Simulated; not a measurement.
# Sr2MnO4: geometry relaxation (part 1 of 3)

- system: Sr2MnO4 (I4/mmm, 7 atoms in the cell)
- method: DFT PBE, scalar-relativistic, plane waves, PAW, spin-polarised

The structure derives from an entry of the Crystallography Open Database. Figures and captions count atoms from 1; the log counts them from 0 in places.

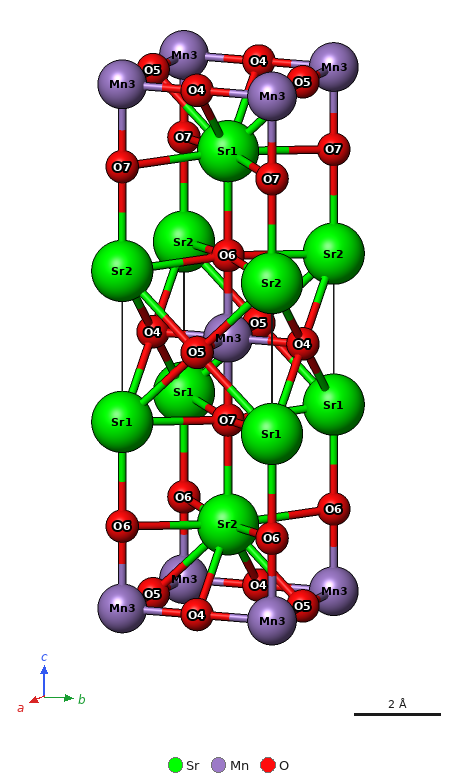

The input geometry (ball-and-stick view of the cell 2 times as large as that of the calculation, set on its symmetry axes, seen slightly off an axis; atoms are numbered from 1 in the order of the input).

**Summary**

| quantity | value |
| --- | --- |
| outcome | converged |
| space group (tolerance 0.01 Å) | I4/mmm (139) |
| electrons treated | 59 |
| free energy | −13264.2598 eV |
| Fermi energy | 9.668 eV |
| gap on the k-point mesh | none (metallic) |
| net moment of the cell | 3.00 μB |
| integrated absolute moment | 3.20 μB |
| pressure | 0.00 GPa |
| final volume | 91.86 Å³ |
| largest force (length of the vector) at the end | under 0.001 eV/Å |
| final cell | a = 6.823 Å, b = 6.823 Å, c = 6.823 Å, α = 147.40°, β = 147.40°, γ = 46.77° |
| hardware | 2 threads of Arm Neoverse V2, 24 GiB of memory available, shared host |
| wall time | 11 min (CPU time 22 min) |
| peak memory | 1.3 GiB |

**Input file**
```yaml
crystal:
  lattice:
    - [-1.8935, 1.8935, 6.248]
    - [1.8935, -1.8935, 6.248]
    - [1.8935, 1.8935, -6.248]
  atoms:
    - { symbol: Sr, position: [0.356, 0.356, 0.0] }
    - { symbol: Sr, position: [0.644, 0.644, 0.0] }
    - { symbol: Mn, position: [0.0, 0.0, 0.0], spin: 2.57 }
    - { symbol: O, position: [0.5, 0.0, 0.5] }
    - { symbol: O, position: [0.0, 0.5, 0.5] }
    - { symbol: O, position: [0.157, 0.157, 0.0] }
    - { symbol: O, position: [0.843, 0.843, 0.0] }
basis:
  ecutwfc: 420
kpoints:
  mp_grid: { grid: [14, 14, 14] }
hamiltonian:
  xc: pbe
scf:
  occupations: { method: gaussian, width: 0.1 }
output:
  forces: true
  stress: true
  eigenvalues: true
  populations: true
  write_density: true
  write_potential: true
  elf: true
  volumetric_format: npy
magnetization:
  spin_polarized: true
relax:
  adjacent_minimum: "off"
  f_tol: 0.005
  max_steps: 80
  cell: { stress_tol: 0.05 }
```

Launch command:
```bash
dft run input.yaml --threads 2 --pin off --max-ram 5120MiB --backend cpu --events-out ev --progress --plain --runs-dir out
```

**Output**
```
basis.fft_grid_basis auto: the FFT boxes are laid along the combinations [[1, -1, 0], [0, 1, 0], [1, 0, 1]] of the cell's own vectors, 5.356, 6.798 and 3.787 Å long. The dense box has 36×48×27 points. Along the cell's own vectors, as sized, it would have 48×48×48, 2.37 times as many. Of the 16 symmetry operations that the crystal satisfies within crystal.symmetry.tolerance (time reversal apart; of a slab, those that keep its plane) the dense box along the cell's own vectors carries 16, and the one as laid loses 14 of those. basis.fft_grid_basis: typed keeps the cell's own vectors: state it where this run's energies or levels are differenced outside the engine with another run's, or held beside a run that keeps those vectors. Those combinations have planes normal to reciprocal vector 3, as the cell's own vectors have. Each planar average written beside output.write_density, output.write_potential has a row for each plane of the box: 27. The volumetric files lie along those combinations, not along the cell's own vectors: a cube or XSF file states them, and fields.json those of NumPy files.
Engine: dft, aarch64-unknown-linux-gnu
Pseudopotentials: kind: paw
Pseudopotential: Sr, paw, valence charge 10, recommended cutoff 420 eV (normal), Sr.paw
Pseudopotential: Mn, paw, valence charge 15, recommended cutoff 420 eV (normal), Mn.paw
Pseudopotential: O, paw, valence charge 6, recommended cutoff 420 eV (normal), O.paw
Functional definition: PBE
  parameter kappa = 0.804
  parameter beta = 0.06672455060314922
  exchange = pbe_x(kappa = kappa, mu = beta*pi^2/3)
  correlation = pbe_c(beta = beta)
Crystal: 7 atoms, lattice volume = 89.605 Å³
Basis set: ecut = 420 eV, 1761 PW (Γ), FFT grids on a1−a2, a2, a1+a3, exchange–correlation on 72×96×54 points (8 copies of the dense FFT grid, shifted against one another)
Bands: 38, of which v1, the nominal top of the filled ones, is band 30 counted from 1 (29 counted from 0)
Symmetry: 16 space group operations
Space group: I4/mmm (ITA 139), of the structure as read, at distance tolerance 4.5e-5 Å
Magnetic group: BNS 139.531 (UNI 1191), of the structure as read, at distance tolerance 4.5e-5 Å
k-points: 244 of 2744
Non-local potential: Sr, projectors of the file, l = 0: 3, l = 1: 2, l = 2: 2
Non-local potential: Mn, projectors of the file, l = 0: 3, l = 1: 2, l = 2: 3, l = 3: 1
Non-local potential: O, projectors of the file, l = 0: 2, l = 1: 2, l = 2: 1
PAW form: soft (Blöchl's): semilocal exchange-correlation on the pseudo side does not see the compensation charge
PAW one-centre angular grid: Sr, 110 points (default); XC on 64 Gauss nodes
PAW one-centre angular grid: Mn, 590 points (default); XC on 64 Gauss nodes
PAW one-centre angular grid: O, 110 points (default); XC on 64 Gauss nodes
Initial density: superposition of atomic densities (chi_scale 0.1, normalization cell, long waves kept (reshape's long-wave potential 0.12 eV rms))
Starting moments: Σ|m| = 2.57 μB on 1 of 7 sites
Initial wavefunctions: pseudopotential atomic-orbital guess
Functional: x = pbe(κ = 0.804, μ = 0.2195149727645171), c = pbe(β = 0.06672455060314922)
SCF iter   1: F=—  HF=-13265.306805 eV  |F-HF|=—  |Δ(HF+E_count)|=         —  Δρ=4.41e-2 (↑4.41e-2 ↓4.05e-2)  dr2=4.20e0  dr2_m=5.57e-1  M=2.998 μB ∫|m|=3.116 μB  β_m=0.30  ethr=3.10e-3  ⟨swp⟩=8.3  Hψ=91919  notcnv=0  defer=49
Mixer restart at iter 1: flushing history
preconditioner: auto → Kerker (q_TF=auto, 2.545 Å⁻¹)  [metal: Δε(μ)=0.083 eV  Ē_g=13.177 eV  σ=0.100 eV  W_gap=0.44  n_scr=24 (ndim 8)  ℏωp=26.9 eV  f_vac=0.000  D(μ)=0.45/eV (n_scr^D=0)]
spin=Collinear: Kerker preconditioning applied to the charge; magnetization (m = ρ↑ − ρ↓) channel mixes plain (no charge-response kernel on spin).
SCF iter   2: F=—  HF=-13264.582107 eV  |F-HF|=—  |Δ(HF+E_count)|=   7.25e-1  Δρ=3.14e-2 (↑3.14e-2 ↓2.65e-2)  dr2=2.12e0  dr2_m=3.08e-1  M=3.000 μB ∫|m|=3.134 μB  β_m=0.62  ethr=3.10e-3  ⟨swp⟩=2.0  Hψ=24813  notcnv=0  defer=1762
preconditioner: auto → Resta (q_TF=auto, 2.545 Å⁻¹)  ε∞=5.1  [insulator: Δε(μ)=0.100 eV  Ē_g=13.203 eV  σ=0.100 eV  W_gap=0.51  n_scr=24 (ndim 8)  ℏωp=26.9 eV  f_vac=0.000  D(μ)=0.42/eV (n_scr^D=0)  ε∞_Penn≈5.1]
spin=Collinear: Resta preconditioning applied to the charge; magnetization (m = ρ↑ − ρ↓) channel mixes plain (no charge-response kernel on spin).
SCF iter   3: F=—  HF=-13264.184938 eV  |F-HF|=—  |Δ(HF+E_count)|=   3.97e-1  Δρ=8.02e-3 (↑7.88e-3 ↓8.02e-3)  dr2=2.03e-1  dr2_m=2.54e-3  M=3.000 μB ∫|m|=3.177 μB  β_m=0.64  ethr=3.10e-3  ⟨swp⟩=2.7  Hψ=33271  notcnv=0  defer=1762
SCF iter   4: F=—  HF=-13264.221312 eV  |F-HF|=—  |Δ(HF+E_count)|=         —  Δρ=4.32e-3 (↑4.32e-3 ↓3.84e-3)  dr2=4.49e-2  dr2_m=2.89e-3  M=3.000 μB ∫|m|=3.174 μB  β_m=0.64  ethr=3.45e-4  ⟨swp⟩=2.8  Hψ=36429  notcnv=0  defer=1784
Mixer restart at iter 4: flushing history
SCF iter   5: F=—  HF=-13264.221145 eV  |F-HF|=—  |Δ(HF+E_count)|=         —  Δρ=2.93e-3 (↑2.09e-3 ↓2.93e-3)  dr2=1.64e-2  dr2_m=7.23e-4  M=3.000 μB ∫|m|=3.174 μB  β_m=0.64  ethr=7.62e-5  ⟨swp⟩=2.0  Hψ=31278  notcnv=0  defer=1784
Mixer restart at iter 5: flushing history
SCF iter   6: F=—  HF=-13264.228617 eV  |F-HF|=—  |Δ(HF+E_count)|=   7.47e-3  Δρ=1.45e-3 (↑1.45e-3 ↓9.92e-4)  dr2=2.69e-3  dr2_m=4.30e-4  M=3.000 μB ∫|m|=3.171 μB  β_m=0.73  ethr=2.78e-5  ⟨swp⟩=2.3  Hψ=31823  notcnv=0  defer=1784
SCF iter   7: F=—  HF=-13264.229756 eV  |F-HF|=—  |Δ(HF+E_count)|=   1.14e-3  Δρ=7.09e-4 (↑5.24e-4 ↓7.09e-4)  dr2=1.38e-3  dr2_m=3.13e-5  M=3.000 μB ∫|m|=3.172 μB  β_m=0.83  ethr=4.55e-6  ⟨swp⟩=2.0  Hψ=36760  notcnv=0  defer=1785
SCF iter   8: F=—  HF=-13264.230443 eV  |F-HF|=—  |Δ(HF+E_count)|=   6.87e-4  Δρ=3.85e-4 (↑3.85e-4 ↓3.59e-4)  dr2=3.83e-4  dr2_m=1.79e-6  M=3.000 μB ∫|m|=3.171 μB  β_m=0.72  ethr=2.34e-6  ⟨swp⟩=2.0  Hψ=32158  notcnv=0  defer=1783
SCF iter   9: F=—  HF=-13264.230498 eV  |F-HF|=—  |Δ(HF+E_count)|=   5.49e-5  Δρ=1.60e-4 (↑1.07e-4 ↓1.60e-4)  dr2=6.40e-5  dr2_m=1.41e-6  M=3.000 μB ∫|m|=3.171 μB  β_m=0.86  ethr=6.50e-7  ⟨swp⟩=2.3  Hψ=28106  notcnv=0  defer=1784
SCF iter  10: F=—  HF=-13264.230482 eV  |F-HF|=—  |Δ(HF+E_count)|=   1.58e-5  Δρ=5.99e-5 (↑5.42e-5 ↓5.99e-5)  dr2=9.81e-6  dr2_m=5.32e-8  M=3.000 μB ∫|m|=3.171 μB  β_m=0.91  ethr=1.08e-7  ⟨swp⟩=2.0  Hψ=32750  notcnv=0  defer=1788
SCF iter  11: F=—  HF=-13264.230490 eV  |F-HF|=—  |Δ(HF+E_count)|=   8.12e-6  Δρ=3.85e-5 (↑3.85e-5 ↓3.81e-5)  dr2=5.08e-6  dr2_m=2.10e-8  M=3.000 μB ∫|m|=3.171 μB  β_m=0.96  ethr=1.66e-8  ⟨swp⟩=2.1  Hψ=23449  notcnv=0  defer=1788
SCF iter  12: F=—  HF=-13264.230491 eV  |F-HF|=—  |Δ(HF+E_count)|=   1.78e-7  Δρ=9.91e-6 (↑9.91e-6 ↓9.24e-6)  dr2=2.28e-7  dr2_m=6.67e-10  M=3.000 μB ∫|m|=3.171 μB  β_m=0.84  ethr=8.62e-9  ⟨swp⟩=2.2  Hψ=28781  notcnv=0  defer=1788
SCF iter  13: F=—  HF=-13264.230491 eV  |F-HF|=—  |Δ(HF+E_count)|=   6.10e-8  Δρ=2.08e-6 (↑2.08e-6 ↓1.82e-6)  dr2=1.17e-8  dr2_m=1.84e-10  M=3.000 μB ∫|m|=3.171 μB  β_m=0.92  ethr=3.86e-10  ⟨swp⟩=2.0  Hψ=30035  notcnv=0  defer=1788
SCF iter  14: F=-13264.230491 eV  HF=-13264.230491 eV  |F-HF|=3.37e-9  |Δ(HF+E_count)|=   3.51e-9  Δρ=1.08e-6 (↑1.08e-6 ↓1.06e-6)  dr2=4.06e-9  dr2_m=1.53e-11  M=3.000 μB ∫|m|=3.171 μB  ethr=1.98e-11  ⟨swp⟩=14.5  Hψ=134544  notcnv=0
SCF 1 converged in 14 iterations: F = -13264.230491 eV  dr2 = 4.06e-9
  greatest PAW one-centre occupation: 1.000 electrons in one spin orbital (limit 2), on the Mn atom at site 2 (counted from 0), in its partial waves of l = 0
relax step   1: F+E_penalty+E_count = -13264.23049072 eV  Δ(F+E_penalty+E_count) = +0.000e0 eV  max|allowed force component| = 2.402e-1 eV/Å  Δτ_max = 0.0000 Å  P = +3.054 GPa  Ω = 89.605 Å³  (14 SCF iters, dr2 threshold 1.00e-7 eV, accepted)
Crystal: 7 atoms, lattice volume = 92.109 Å³
Basis set: ecut = 420 eV, 1825 PW (Γ), FFT grids on a1−a2, a2, a1+a3, exchange–correlation on 72×96×54 points (8 copies of the dense FFT grid, shifted against one another)
Initial density: handed on by an earlier stage of this run
Starting moments: Σ|m| = 2.57 μB on 1 of 7 sites; this step starts from the density that it was given
Initial wavefunctions: those handed on with the density
iter 1 solved again at ethr=2.55e-5 eV; its pass at ethr=3.10e-3 eV (dr2=1.50e-2 eV) is discarded
SCF iter   1: F=—  HF=-13264.226148 eV  |F-HF|=—  |Δ(HF+E_count)|=         —  Δρ=2.86e-3 (↑2.86e-3 ↓2.02e-3)  dr2=1.50e-2  dr2_m=6.90e-4  M=3.000 μB ∫|m|=3.181 μB  β_m=0.65  ethr=2.55e-5  ⟨swp⟩=1.6  Hψ=108027  notcnv=0
preconditioner: auto → Resta (q_TF=auto, 2.533 Å⁻¹)  ε∞=5.1  [insulator: Δε(μ)=0.241 eV  Ē_g=13.101 eV  σ=0.100 eV  W_gap=0.57  n_scr=32 (ndim 8)  ℏωp=26.5 eV  f_vac=0.023  D(μ)=0.56/eV (n_scr^D=2)  ε∞_Penn≈5.1]
spin=Collinear: Resta preconditioning applied to the charge; magnetization (m = ρ↑ − ρ↓) channel mixes plain (no charge-response kernel on spin).
SCF iter   2: F=—  HF=-13264.229642 eV  |F-HF|=—  |Δ(HF+E_count)|=   3.49e-3  Δρ=1.11e-3 (↑1.11e-3 ↓8.05e-4)  dr2=1.92e-3  dr2_m=1.17e-4  M=3.000 μB ∫|m|=3.178 μB  β_m=0.50  ethr=2.55e-5  ⟨swp⟩=2.0  Hψ=31143  notcnv=0
SCF iter   3: F=—  HF=-13264.230224 eV  |F-HF|=—  |Δ(HF+E_count)|=   5.81e-4  Δρ=5.18e-4 (↑5.18e-4 ↓4.43e-4)  dr2=6.67e-4  dr2_m=3.73e-5  M=3.000 μB ∫|m|=3.179 μB  β_m=0.67  ethr=3.25e-6  ⟨swp⟩=2.0  Hψ=32460  notcnv=0
SCF iter   4: F=—  HF=-13264.231249 eV  |F-HF|=—  |Δ(HF+E_count)|=   1.03e-3  Δρ=3.43e-4 (↑1.74e-4 ↓3.43e-4)  dr2=2.54e-4  dr2_m=1.89e-5  M=3.000 μB ∫|m|=3.179 μB  β_m=0.83  ethr=1.13e-6  ⟨swp⟩=2.0  Hψ=29648  notcnv=0
SCF iter   5: F=—  HF=-13264.231544 eV  |F-HF|=—  |Δ(HF+E_count)|=   2.95e-4  Δρ=2.08e-4 (↑1.48e-4 ↓2.08e-4)  dr2=1.15e-4  dr2_m=2.84e-6  M=3.000 μB ∫|m|=3.180 μB  β_m=0.81  ethr=4.30e-7  ⟨swp⟩=2.0  Hψ=32445  notcnv=0
SCF iter   6: F=—  HF=-13264.231513 eV  |F-HF|=—  |Δ(HF+E_count)|=   3.11e-5  Δρ=1.48e-4 (↑1.48e-4 ↓9.11e-5)  dr2=3.48e-5  dr2_m=1.08e-6  M=3.000 μB ∫|m|=3.181 μB  β_m=0.74  ethr=1.95e-7  ⟨swp⟩=2.0  Hψ=33003  notcnv=0
SCF iter   7: F=—  HF=-13264.231527 eV  |F-HF|=—  |Δ(HF+E_count)|=   1.41e-5  Δρ=4.59e-5 (↑4.59e-5 ↓3.36e-5)  dr2=4.12e-6  dr2_m=5.27e-8  M=3.000 μB ∫|m|=3.180 μB  β_m=0.84  ethr=5.89e-8  ⟨swp⟩=2.0  Hψ=31886  notcnv=0
SCF iter   8: F=—  HF=-13264.231530 eV  |F-HF|=—  |Δ(HF+E_count)|=   3.22e-6  Δρ=1.58e-5 (↑1.58e-5 ↓1.35e-5)  dr2=6.13e-7  dr2_m=5.41e-9  M=3.000 μB ∫|m|=3.180 μB  β_m=0.83  ethr=6.98e-9  ⟨swp⟩=2.1  Hψ=31240  notcnv=0
SCF iter   9: F=-13264.231530 eV  HF=-13264.231530 eV  |F-HF|=5.15e-7  |Δ(HF+E_count)|=   5.11e-7  Δρ=1.44e-5 (↑9.30e-6 ↓1.44e-5)  dr2=5.79e-7  dr2_m=9.87e-9  M=3.000 μB ∫|m|=3.180 μB  ethr=1.04e-9  ⟨swp⟩=9.3  Hψ=143555  notcnv=0
SCF 2 converged in 9 iterations: F = -13264.231530 eV  dr2 = 5.79e-7
[... from here on the iterations of each SCF are left out, up to the last one ...]
relax step   2: F+E_penalty+E_count = -13264.23152979 eV  Δ(F+E_penalty+E_count) = -1.039e-3 eV  max|allowed force component| = 3.578e-1 eV/Å  Δτ_max = 0.0326 Å  P = -0.635 GPa  Ω = 92.109 Å³  energy of the carried Pulay correction = -8.500e-3 eV  (9 SCF iters, dr2 threshold 7.00e-7 eV, accepted)
Crystal: 7 atoms, lattice volume = 91.790 Å³
Basis set: ecut = 420 eV, 1817 PW (Γ), FFT grids on a1−a2, a2, a1+a3, exchange–correlation on 72×96×54 points (8 copies of the dense FFT grid, shifted against one another)
preconditioner: auto → Resta (q_TF=auto, 2.535 Å⁻¹)  ε∞=5.1  [insulator: Δε(μ)=0.233 eV  Ē_g=13.158 eV  σ=0.100 eV  W_gap=0.69  n_scr=32 (ndim 8)  ℏωp=26.6 eV  f_vac=0.024  D(μ)=0.56/eV (n_scr^D=2)  ε∞_Penn≈5.1]
spin=Collinear: Resta preconditioning applied to the charge; magnetization (m = ρ↑ − ρ↓) channel mixes plain (no charge-response kernel on spin).
SCF 3 converged in 11 iterations: F = -13264.249209 eV  dr2 = 3.83e-10
relax step   3: F+E_penalty+E_count = -13264.24920870 eV  Δ(F+E_penalty+E_count) = -1.768e-2 eV  max|allowed force component| = 9.245e-2 eV/Å  Δτ_max = 0.0249 Å  P = -0.174 GPa  Ω = 91.790 Å³  energy of the carried Pulay correction = -7.429e-3 eV  (11 SCF iters, dr2 threshold 7.00e-7 eV, accepted)
Crystal: 7 atoms, lattice volume = 91.722 Å³
preconditioner: auto → Resta (q_TF=auto, 2.535 Å⁻¹)  ε∞=5.1  [insulator: Δε(μ)=0.234 eV  Ē_g=13.157 eV  σ=0.100 eV  W_gap=0.67  n_scr=32 (ndim 8)  ℏωp=26.6 eV  f_vac=0.024  D(μ)=0.56/eV (n_scr^D=2)  ε∞_Penn≈5.1]
spin=Collinear: Resta preconditioning applied to the charge; magnetization (m = ρ↑ − ρ↓) channel mixes plain (no charge-response kernel on spin).
SCF 4 converged in 7 iterations: F = -13264.251132 eV  dr2 = 1.98e-7
```
